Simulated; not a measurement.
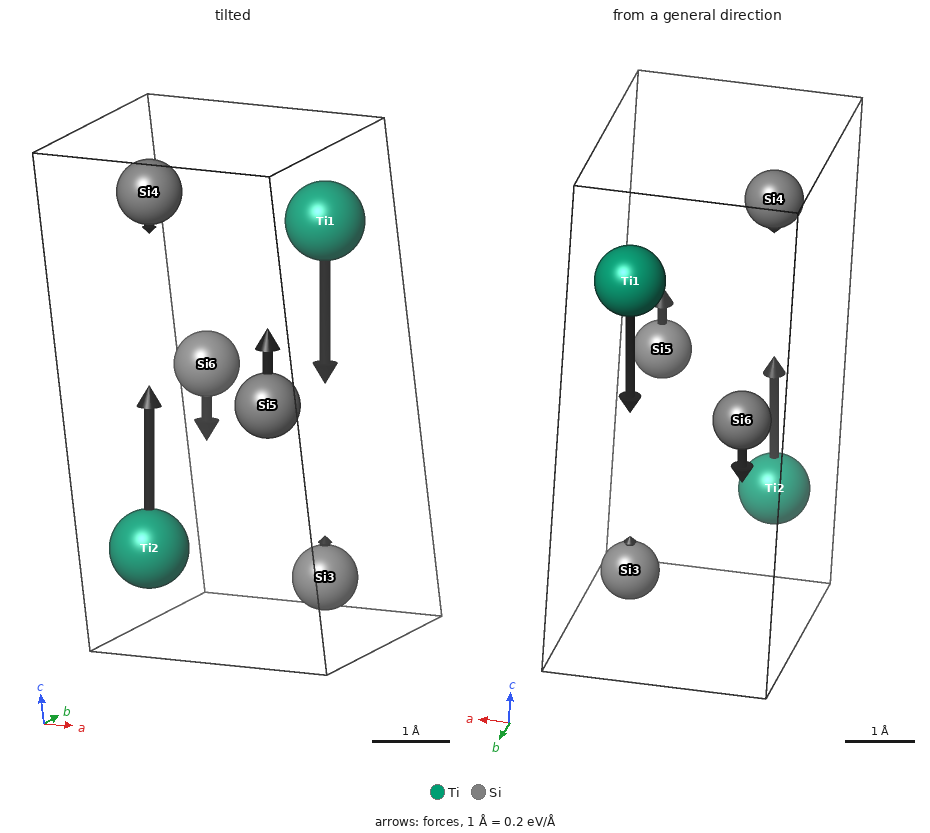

An orthographic spheres-only view of the structure, slightly off an axis and from a general direction. The box is the cell (the run's own, in a reduced setting); atoms on or close to its faces, edges and corners are drawn wherever they repeat. The arrows are the computed forces on the atoms.

System: TiSi2. Calculation details: DFT PBE, scalar-relativistic, plane waves, PAW; plane-wave cutoff 420 eV, k-points about 0.13 Å⁻¹ apart, Gaussian smearing of 0.15 eV, no spin polarisation.

> Has this structure been optimised to equilibrium?

No. The atoms still feel forces of up to about 0.34 eV/Å, far above a usual threshold of 0.01 to 0.03 eV/Å.

> Find the atom with the largest force.

Ti1 and Ti2, about 0.34 eV/Å.

Origin of the cell: a structure listed in the Materials Project. The cell was then strained or its atoms displaced on purpose. An electronic-structure calculation with the program was run on it.

The PBE single point behind this (6 atoms in its input) took 51 s of wall time on 2 threads of Intel Xeon at 2.5 GHz (Skylake/Cascade Lake), with a peak memory of 1 GiB. The host was shared with other jobs. The program was a development build.
